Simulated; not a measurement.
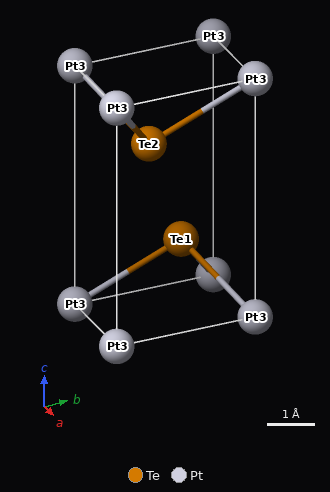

Fig. 1: The structure as given in the input (ball-and-stick view of the cell of the calculation, seen slightly off an axis; atoms are numbered from 1 in the order of the input).

## PtTe$_{2}$: single-point calculation

- system: PtTe$_{2}$ (P-3m1, 3 atoms in the cell)
- method: DFT PBE+D3(BJ), scalar-relativistic, plane waves, PAW, no spin polarisation

The structure derives from an entry of the Crystallography Open Database. Figures and captions count atoms from 1; the log counts them from 0 in places.

## Input
```yaml
crystal:
  lattice:
    - [4.0179999686, 0.0, 0.0]
    - [-2.0089999843, 3.4796900453, 0.0]
    - [0.0, 0.0, 5.212]
  atoms:
    - { symbol: Te, position: [0.3333333333, 0.6666666667, 0.25] }
    - { symbol: Te, position: [0.6666666667, 0.3333333333, 0.75] }
    - { symbol: Pt, position: [0.0, 0.0, 0.0] }
basis:
  ecutwfc: 420
kpoints:
  mp_grid: { grid: [6, 6, 4] }
hamiltonian:
  xc: pbe
  dispersion: d3bj
scf:
  occupations: { method: gaussian, width: 0.1 }
output:
  forces: true
  stress: true
  eigenvalues: true
```

Launched with:
```bash
dft run input.yaml --threads 2 --pin off --max-ram 5120MiB --backend cpu --events-out ev --progress --plain --runs-dir out
```

## Log
```
Engine: dft, aarch64-unknown-linux-gnu
Pseudopotentials: kind: paw
Pseudopotential: Te, paw, valence charge 16, recommended cutoff 420 eV (normal), Te.paw
Pseudopotential: Pt, paw, valence charge 18, recommended cutoff 420 eV (normal), Pt.paw
Functional definition: PBE
  parameter kappa = 0.804
  parameter beta = 0.06672455060314922
  exchange = pbe_x(kappa = kappa, mu = beta*pi^2/3)
  correlation = pbe_c(beta = beta)
Crystal: 3 atoms, lattice volume = 72.871 Å³
Basis set: ecut = 420 eV, 1409 PW (Γ), exchange–correlation on 54×54×72 points (8 copies of the dense FFT grid, shifted against one another)
Bands: 30, of which v1, the nominal top of the filled ones, is band 25 counted from 1 (24 counted from 0)
Symmetry: 12 space group operations
Space group: P-3m1 (ITA 164), of the structure as read, at distance tolerance 4.2e-5 Å
k-points: 24 of 144
Non-local potential: Te, projectors of the file, l = 0: 2, l = 1: 2, l = 2: 2, l = 3: 2
Non-local potential: Pt, projectors of the file, l = 0: 3, l = 1: 2, l = 2: 2, l = 3: 1
PAW form: soft (Blöchl's): semilocal exchange-correlation on the pseudo side does not see the compensation charge
PAW one-centre angular grid: Te, 590 points (default); XC on 64 Gauss nodes
PAW one-centre angular grid: Pt, 590 points (default); XC on 64 Gauss nodes
Initial density: superposition of atomic densities (neutral atoms: chi_scale 0, normalization atom), corrected by the library's trained network
Initial wavefunctions: pseudopotential atomic-orbital guess
Functional: x = pbe(κ = 0.804, μ = 0.2195149727645171), c = pbe(β = 0.06672455060314922)
SCF iter   1: F=—  HF=-26485.657210 eV  |F-HF|=—  |Δ(HF+E_count)|=         —  Δρ=2.74e-3  dr2=5.28e-3  ethr=1.77e-3  ⟨swp⟩=6.3  Hψ=3114  notcnv=0
preconditioner: auto → LDOS  [metal: Δε(μ)=0.071 eV  Ē_g=9.166 eV  σ=0.100 eV  W_gap=0.38  n_scr=22 (ndim 8)  ℏωp=20.4 eV  f_vac=0.016  D(μ)=0.72/eV (n_scr^D=2)  β→1.0]
SCF iter   2: F=—  HF=-26485.658934 eV  |F-HF|=—  |Δ(HF+E_count)|=   1.72e-3  Δρ=2.65e-3  dr2=7.10e-3  ethr=1.06e-5  ⟨swp⟩=2.0  Hψ=1520  notcnv=0  defer=1
SCF iter   3: F=—  HF=-26485.657132 eV  |F-HF|=—  |Δ(HF+E_count)|=   1.80e-3  Δρ=3.79e-4  dr2=1.16e-4  ethr=1.06e-5  ⟨swp⟩=2.0  Hψ=1277  notcnv=0  defer=1
SCF iter   4: F=—  HF=-26485.657111 eV  |F-HF|=—  |Δ(HF+E_count)|=   2.17e-5  Δρ=8.34e-5  dr2=9.06e-6  ethr=2.33e-7  ⟨swp⟩=2.0  Hψ=1273  notcnv=0  defer=1
SCF iter   5: F=—  HF=-26485.657090 eV  |F-HF|=—  |Δ(HF+E_count)|=   2.08e-5  Δρ=2.35e-5  dr2=7.24e-7  ethr=1.81e-8  ⟨swp⟩=2.0  Hψ=1208  notcnv=0  defer=1
SCF iter   6: F=-26485.657090 eV  HF=-26485.657090 eV  |F-HF|=4.09e-9  |Δ(HF+E_count)|=   9.35e-8  Δρ=4.46e-6  dr2=1.61e-8  ethr=2.00e-10  ⟨swp⟩=8.4  Hψ=3229  notcnv=0
SCF 1 converged in 6 iterations: F = -26485.657090 eV  dr2 = 1.61e-8
  greatest PAW one-centre occupation: 1.000 electrons in one spin orbital (limit 2), on the Pt atom at site 2 (counted from 0), in its partial waves of l = 0
SCF converged after 6 iterations
Free energy (F): -26485.657090 eV
Harris-Foulkes:  -26485.657090 eV  (|F-HF|=4.09e-9)
Internal energy: -26485.653462 eV  (E = F + TS)
E sigma→0 (E₀):  -26485.655276 eV
Entropy (-TS):   -0.003628 eV (-1.209 meV/atom)
Fermi energy:    14.041684 eV
--- Per-component energies (eV) ---
  E_band       = -694.092679
  E_kinetic    = 1003.782088
  E_local      = -4556.928471  (includes V_loc(G=0)·N_el)
  E_nonlocal   = -421.489859
  E_hartree    = 2422.396707
  E_xc         = -512.876441
  E_vxc        = -514.562642  (∫ρ·V_xc dr)
  E_paw        = -18779.436114  (= ΣΔE_a)
  E_vpaw       = -1049.693683  (= ΣTr[D̂ρ^β])
  E_aug_tail   = -0.000136  (compensation charges beyond the density's cutoff)
  E_ewald      = -5639.417950
  E_disp       = -1.683287  (pairwise vdW)
  E_smearing   = -0.003628  (= −TS)
  E_closure    = 0.000000  (closes the sum)
  Σ components = -26485.657090   (vs F -26485.657090, Δ=0.00e0)
--- Forces (eV/Å), atoms counted from 1 ---
  atom   1  Te     0.00000000    -0.00000000     0.99293387
  atom   2  Te    -0.00000000     0.00000000    -0.99293387
  atom   3  Pt    -0.00000000    -0.00000000     0.00000000
  max |Σ_I F_I| component: 1.45e-19 eV/Å
--- Stress (GPa, compression-positive) ---
        4.489855      -0.000000      -0.000000
       -0.000000       4.489855       0.000000
       -0.000000       0.000000       3.265845
  P = ⅓ Tr σ = 4.0819 GPa (40.819 kbar)
--- Band table (eV; the first three rows and the last of 24) ---
  k-point 0: bands = ["-85.3377", "-39.6216", "-39.6216", "-39.4936", "-23.6297", "-23.6297", "-23.6153", "-23.6150", "-23.6150", "-23.6142", "-23.6142", "-23.6116", "-23.6033", "-23.6033", "-0.2626", "3.2590", "7.1242", "7.9281", "7.9281", "9.9908", "9.9908", "11.2549", "13.4175", "13.4175", "15.1581", "15.1581", "15.3517", "16.7237", "18.3517", "19.8659"]
  k-point 1: bands = ["-85.3377", "-39.6216", "-39.6216", "-39.4936", "-23.6274", "-23.6274", "-23.6170", "-23.6170", "-23.6148", "-23.6142", "-23.6142", "-23.6121", "-23.6037", "-23.6037", "-0.0020", "2.4640", "7.9658", "7.9658", "8.1489", "9.9735", "9.9735", "11.3519", "13.0934", "13.0934", "14.0809", "15.6924", "15.6924", "17.1764", "19.1750", "19.4907"]
  k-point 2: bands = ["-85.3377", "-39.6216", "-39.6216", "-39.4936", "-23.6234", "-23.6234", "-23.6201", "-23.6201", "-23.6149", "-23.6149", "-23.6137", "-23.6131", "-23.6038", "-23.6038", "0.4396", "1.6333", "8.0045", "8.0045", "9.2105", "9.9581", "9.9581", "11.7031", "12.6129", "12.8396", "12.8396", "16.2602", "16.2602", "18.0484", "18.9982", "18.9982"]
  k-point 23: bands = ["-85.3376", "-39.6240", "-39.6240", "-39.4933", "-23.6230", "-23.6230", "-23.6199", "-23.6198", "-23.6133", "-23.6132", "-23.6132", "-23.6070", "-23.6049", "-23.6049", "2.1332", "2.1332", "7.7216", "7.7216", "7.7355", "9.7610", "9.7610", "9.9208", "10.2751", "11.1815", "11.1815", "16.4246", "16.4246", "19.8136", "20.7488", "20.7488"]
```

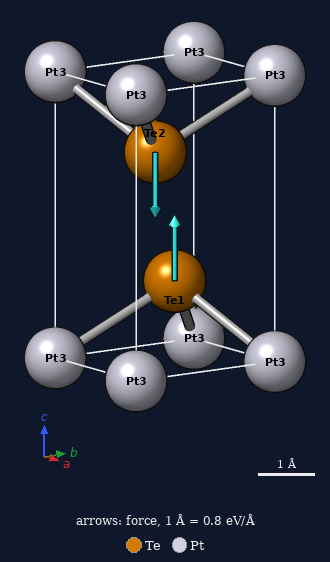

Fig. 2: Forces on the atoms as teal arrows (ball-and-stick view of the cell of the calculation, seen slightly off an axis; atoms are numbered from 1 in the order of the input). The largest act on Te1, Te2 (0.99 eV/Å). The geometry is not a stationary point of this energy.

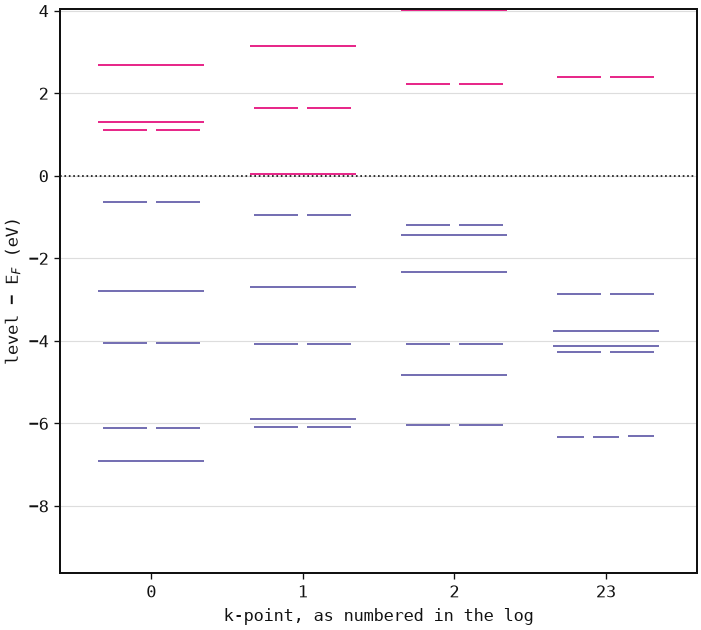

Fig. 3: Kohn–Sham levels near the Fermi level (dotted) at the few k-points that the log prints; levels within 0.02 eV of each other stand side by side. The system is metallic on the full mesh.

## Results in brief

| quantity | value |
| --- | --- |
| outcome | converged |
| space group (tolerance 0.01 Å) | P-3m1 (164) |
| electrons treated | 50 |
| free energy | −26485.6571 eV |
| Fermi energy | 14.042 eV |
| gap on the k-point mesh | none (metallic) |
| pressure | 4.08 GPa |
| largest force (length of the vector) | 0.993 eV/Å |
| hardware | 2 threads of Arm Neoverse V1, 24 GiB of memory available, shared host |
| wall time | 1.5 s (CPU time 2.8 s) |
| peak memory | 0.36 GiB |

## Notes

Spin–orbit coupling is left out, which matters for Pt.
